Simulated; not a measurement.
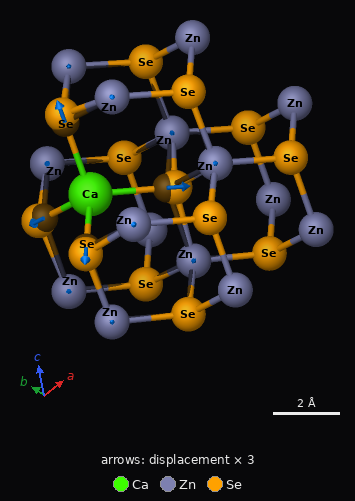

A relaxation of a defect cell of composition CaZn26Se27. The starting structure is drawn faded, the final one solid; blue arrows show the displacements, magnified 3 times.

Style: ball-and-stick. Shown: the atoms within 5.0 Å of the atom that moves most (axes of the cell of the calculation (origin shifted)), slightly off an axis.

The calculation used DFT PBE, scalar-relativistic, plane waves, PAW. (plane-wave cutoff 420 eV; k-point mesh 2 × 2 × 2; occupations gaussian; smearing width 0.02 eV; no spin polarisation; atoms relaxed in a fixed cell; force threshold 0.03 eV/Å; at most 40 steps)

### Atoms of which element are displaced furthest, and by how much?

Selenium: up to 0.26 Å, against 0.05 Å for zinc.

### What happened in the run?

The energy falls by 1.211 eV per cell of the calculation in 2 accepted moves (3 points after the start). The largest force component goes from 1.5 to 0.027 eV/Å. 1 step only repeated the SCF at the same geometry. The largest moves, 0.26 Å, are those of Se atoms. Largest moves by element: Se 0.26 Å, Zn 0.05 Å. Ca stays in place. The cell stays as it was. Some distances before and after: Ca–Se 2.482 → 2.739 Å, Se–Zn 2.482 → 2.448 Å. Among the angles between lasting bonds that change: Se–Zn–Se 109.5° → 103.4°, Ca–Se–Zn 109.5° → 104.4°, Zn–Se–Zn 109.5° → 114.1°.

Cost: the PBE relaxation behind this (54 atoms in its input) took 2.8 min on 8 threads of Arm Neoverse V1, with a peak memory of 7.5 GiB. The command was `dft run input.yaml --threads 8 --pin off --max-ram 16384MiB --backend cpu --events-out ev --progress --plain --runs-dir out`. The host was shared with other jobs. The program was a development build.
